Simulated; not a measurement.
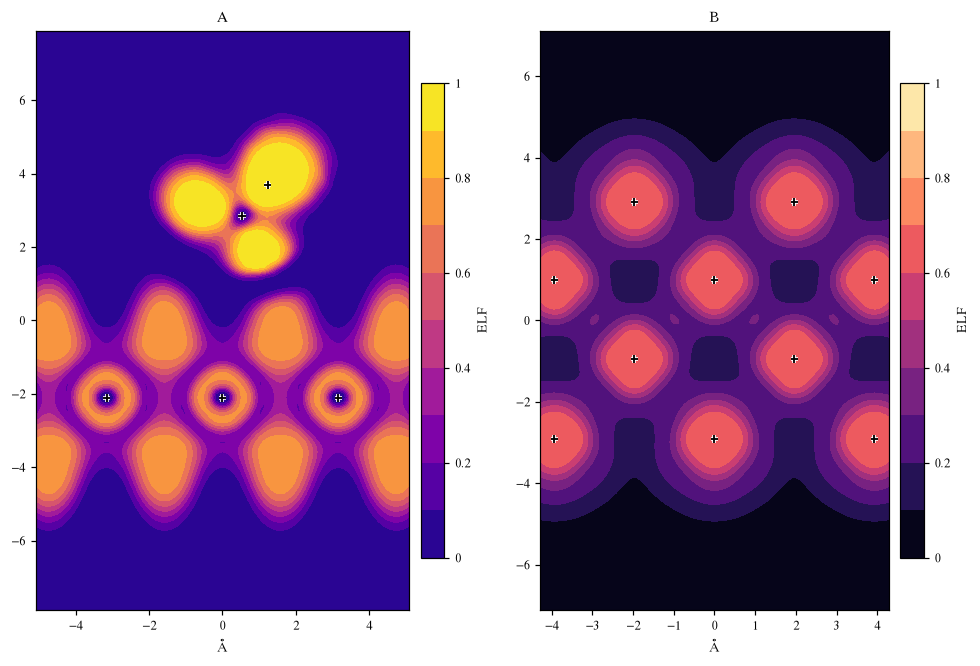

The electron localisation function of 2 systems, each on a plane through atoms (crosses mark nuclei in the plane).

Theory: DFT PBE+D3(BJ), scalar-relativistic, plane waves, PAW.

System 1: Pt (slab), the (11̄0) plane of the calculation cell, a cut from vacuum to vacuum. Relaxed with some atoms or directions held in place (force components of up to 0.3 eV/Å remain).

System 2: H₄W₉CS₁₉ (slab), the (11̄0) plane of the calculation cell, a cut from vacuum to vacuum. 

### Match each panel to its system.

Panel A is system 2, H₄W₉CS₁₉: the plane holds W, C and H. C–H (1.10 Å): the ELF climbs to about 1 towards the hydrogen, as it does in any bond to H; a covalent bond by its length. Panel B is system 1, Pt: the plane holds Pt. Pt–Pt (2.76 Å): the ELF is about 0.30 at the midpoint; no shared electron pair shows on this line.

Cost: of two timed runs behind this (PBE+D3(BJ) relaxation; inputs of 16 to 33 atoms), the shorter needed 44 s of wall time and the longer 15 min, on 4 threads of Arm Neoverse V2 or Intel Xeon Platinum 8375C (Ice Lake). The hosts were shared with other jobs. The program was a development build.
